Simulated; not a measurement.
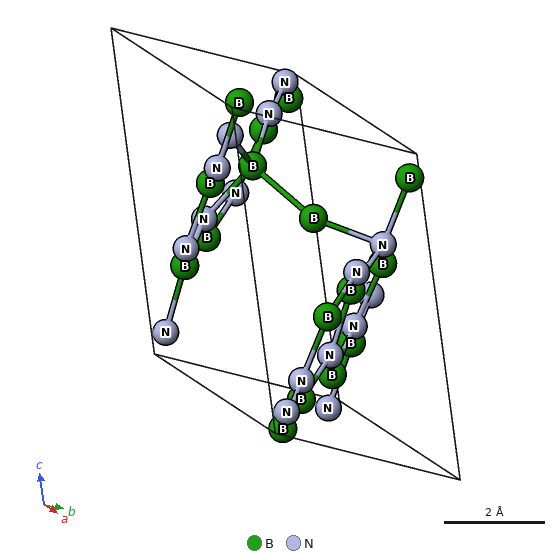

Drawn in the ball-and-stick manner and seen slightly off an axis. The lines enclose the supercell; boundary atoms appear with their images. The host is BN, in a cell of 24 sites, and the cell is neutral.

Q: Describe the defect.

A: An interstitial boron atom. It is bonded to one B and one N in a bent arrangement (about 1.7 Å to B, 1.5 Å to N).

Theory: DFT PBE+D3(BJ), scalar-relativistic, plane waves, PAW. Numerical settings: plane-wave cutoff 420 eV, k-point mesh 2×2×2, Gaussian smearing of 0.01 eV, collinear spins.

Q: Is the defect spin-polarised?

A: Yes, a net moment of 1.0 μB per cell in this solution.

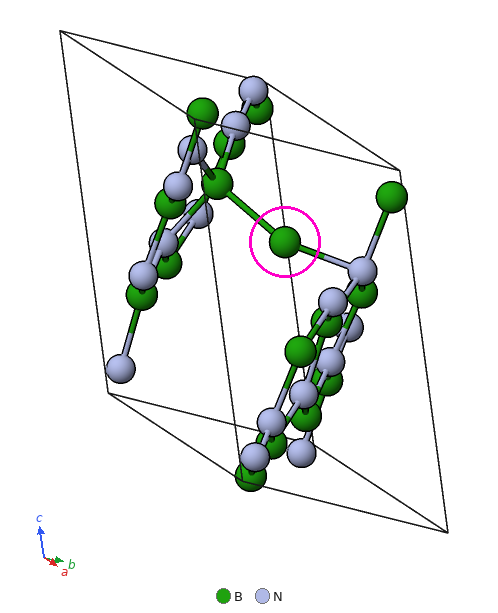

The same cell with a ring at the defect's site.

The atoms were relaxed in the host's cell with DFT PBE+D3(BJ), scalar-relativistic, plane waves, PAW.

Time and hardware: the PBE+D3(BJ) relaxation behind this (25 atoms in its input) needed 1.7 min on 4 threads of Arm Neoverse V2, with a peak memory of 0.66 GiB. The machine was shared, and the program was a development build.
